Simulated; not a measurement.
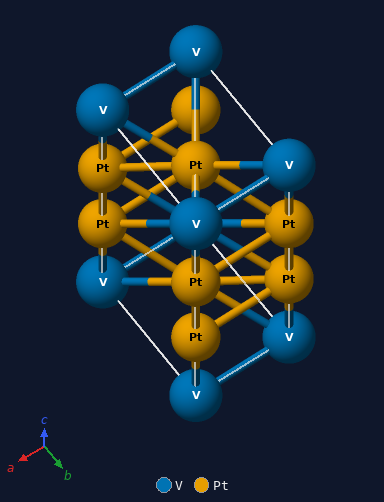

The image is a ball-and-stick drawing of a crystal, viewed along [111]. The frame is the conventional unit cell; atoms at its boundary are shown with their periodic copies.

Unit-cell dimensions: a = 2.666 Å, b = 3.720 Å, c = 8.200 Å, α = 90.00°, β = 90.00°, γ = 90.00°.

Bonds shown: Pt–Pt up to 2.95 Å, Pt–V up to 2.96 Å, V–V up to 2.99 Å (cut-off distances).

The composition is VPt2.

Question: Lattice type?

Answer: Body-centred orthorhombic.

Question: How do the bonded atoms link up through the crystal?

Answer: The bonds build a three-dimensional framework.

The initial geometry was a structure as deposited in the Crystallography Open Database. Later steps of the study changed the cell or its atoms. The atoms were relaxed in a fixed cell with DFT r2SCAN, scalar-relativistic, plane waves, PAW.

At this level of theory the run's own cell isn't at rest (compressed, at 19 GPa), so its distances can differ from those at equilibrium, the more so the softer the solid.

The r2SCAN relaxation behind this (6 atoms in its input) took 94 s (wall time) on one thread of AMD EPYC 9R45 (Zen 5), with a peak memory of 1.3 GiB. The host was shared with other jobs. The program was a development build.
